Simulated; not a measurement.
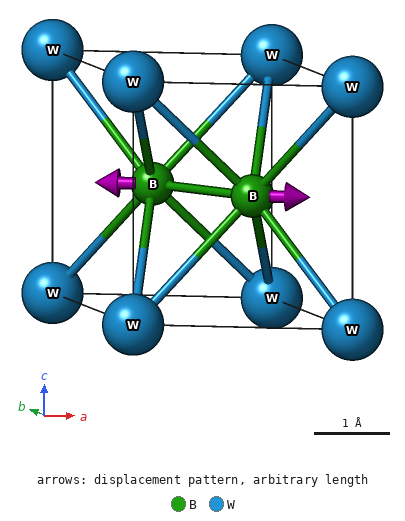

One vibrational mode of solid B2W at the zone centre. The purple arrows give the relative displacements of the atoms. A ball-and-stick model of the cell of the calculation, seen slightly off an axis.

All numbers below come from DFT LDA, scalar-relativistic, plane waves, PAW. Settings: plane-wave cutoff 420 eV; k-point mesh 18 × 18 × 12; occupations fermi dirac; smearing width 0.15 eV; no spin polarisation.

The frequencies depend somewhat on the k-mesh and the smearing.

What mode is this, and where does it lie in the spectrum?

This is the E₂g mode (doubly degenerate; one member of the set is drawn) at 26.2 THz, the highest optical level, Raman-active by symmetry. The W atoms stay at rest; atoms of one kind move against one another, with no net shift of their sublattice; it stretches short B–B bonds (1.72 Å).

A run of the LDA phonon calculation behind this took 90 s (wall time) on one thread of Arm Neoverse V1, with a peak memory of 0.97 GiB. The host was shared, and the program was a development build.
